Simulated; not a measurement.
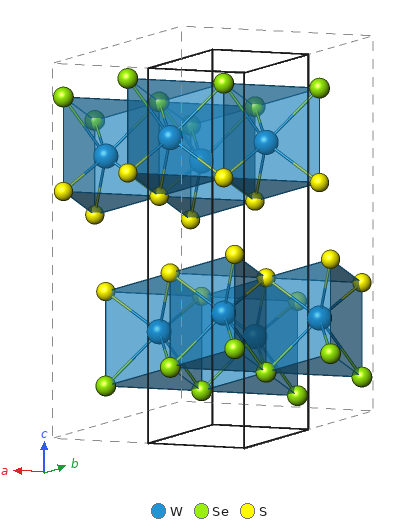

An orthographic polyhedral view of the structure, from a general direction. Solid lines give the conventional unit cell, repeated here 2×2×1 times. A few atoms beyond the faces are included. Cell: a = 3.233 Å, b = 3.233 Å, c = 12.828 Å, α = 90.00°, β = 90.00°, γ = 120.00°.

Notes on the structure:

The stoichiometry is WSeS. It is primitive hexagonal, space group P-3m1 (No. 164). Counting shared atoms by their share gives 2 W, 2 Se, 2 S, or 6 atoms. W bonds to three Se and three S in a trigonal prismatic arrangement (about 2.5 Å to Se, 2.4 Å to S). Se is linked to three W in a trigonal pyramidal arrangement at about 2.5 Å. About every S there are three W in a trigonal pyramidal arrangement at about 2.4 Å. Some metal-metal contacts may not be counted. The contacts within bonding distance build WSeS layers parallel to (001).

The structure comes from a structure listed in the Materials Project. Earlier steps of the study may have refined or changed the cell and positions. It was run through an electronic-structure code as a DFT input.

Run time: the r2SCAN single point behind this (6 atoms in its input) took 8 s (wall time) on 4 threads of Arm Neoverse V1, with a peak memory of 0.74 GiB. Launch command: `dft run input.yaml --threads 4 --pin off --max-ram 4608MiB --backend cpu --events-out ev --progress --plain --runs-dir out`. The host was shared, and the program was a development build.
